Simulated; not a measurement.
Take the following structure.

```
CELL_PARAMETERS angstrom
4.99618 0.00000 0.00000
0.00000 4.99618 0.00000
0.00000 0.00000 4.99618
ATOMIC_POSITIONS crystal
Hf 0.00000 0.00000 0.00000
O 0.25000 0.75000 0.75000
O 0.25000 0.25000 0.75000
Hf 0.00000 0.50000 0.50000
O 0.25000 0.25000 0.25000
O 0.25000 0.75000 0.25000
Hf 0.50000 0.00000 0.50000
O 0.75000 0.75000 0.25000
O 0.75000 0.25000 0.25000
Hf 0.50000 0.50000 0.00000
O 0.75000 0.25000 0.75000
O 0.75000 0.75000 0.75000
```

> Interpret the file: composition, symmetry and coordination.

It has the composition HfO2. The lattice is face-centred cubic and the space group Fm-3m (No. 225). The structure is of the kind named fluorite (CaF₂ type). It has 12 atoms to the cell (4 Hf, 8 O). Each Hf has eight O in a cubic arrangement at 2.16 Å. O is linked to four Hf in a tetrahedral arrangement at 2.16 Å. Some metal-metal contacts may not be counted. The bonds build a three-dimensional framework.

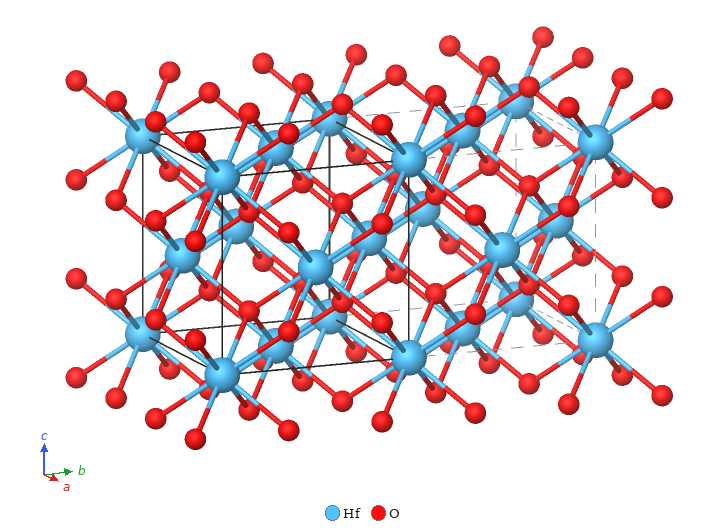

Structure drawing (ball-and-stick), viewed slightly off an axis. Shown are 1×2×1 repeats of the conventional unit cell, one of them outlined in solid lines. Some atoms of the next cells are drawn as well.

Its origin is a structure as deposited in the Crystallography Open Database. The cell was then strained or its atoms displaced on purpose. A calculation with the program used it as input.

A run of the PBEsol phonon calculation behind this needed 41 s of wall time on one thread of Arm Neoverse V1, with a peak memory of 0.56 GiB. Launch command: `dft run input.yaml --threads 1 --pin off --max-ram 3072MiB --backend cpu --events-out ev --progress --plain --runs-dir out`. The host was shared with other jobs. The program was a development build.
